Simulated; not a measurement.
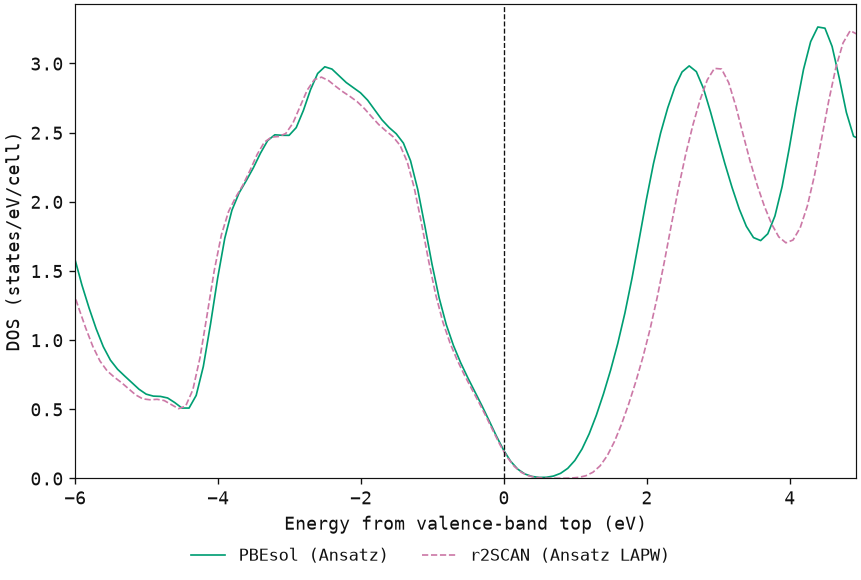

Total densities of states of Ga2AsP, space group R3m (No. 160), 4 atoms in the primitive cell (a = 3.930 Å, c = 19.252 Å (hexagonal axes)), by two methods on the same cell. The DOS curves are built from the levels of the k mesh with Gaussians 0.55 eV wide, which also blur the band edges; ripples of that width can come from the mesh. Each is counted from its own valence-band top.

Question: What changes from one method to the other?

Answer: PBEsol gives a gap of 0.93 eV and r2SCAN (LAPW) gives a gap of 1.46 eV.

Settings. PBEsol: built-in PAW, no spin polarisation, no spin-orbit coupling, 8×8×8 k mesh, 420 eV cutoff, Fermi-Dirac smearing of 0.05 eV. r2SCAN (LAPW): all-electron LAPW, no spin polarisation, no spin-orbit coupling, 8×8×8 k mesh, Fermi-Dirac smearing of 0.05 eV.

Gaps are the smallest over all k points computed. The two runs differ in basis as well. Spin-orbit coupling is left out, which matters for As. LDA, GGA and most meta-GGA functionals understate gaps. The cell comes from a database of computed structures, and whether it is the stable form of this composition wasn't checked. PBEsol: the PAW data sets were made with another functional.

Wall time of the runs with 4 atoms in the input: PBEsol band structure, 11 s on 2 threads of AMD EPYC 9R45 (Zen 5); r2SCAN band structure, 70 s on 2 threads of Intel Xeon Platinum 8259CL (Skylake/Cascade Lake). Each time covers all that its run computed. The hosts were shared with other jobs. The program was a development build.
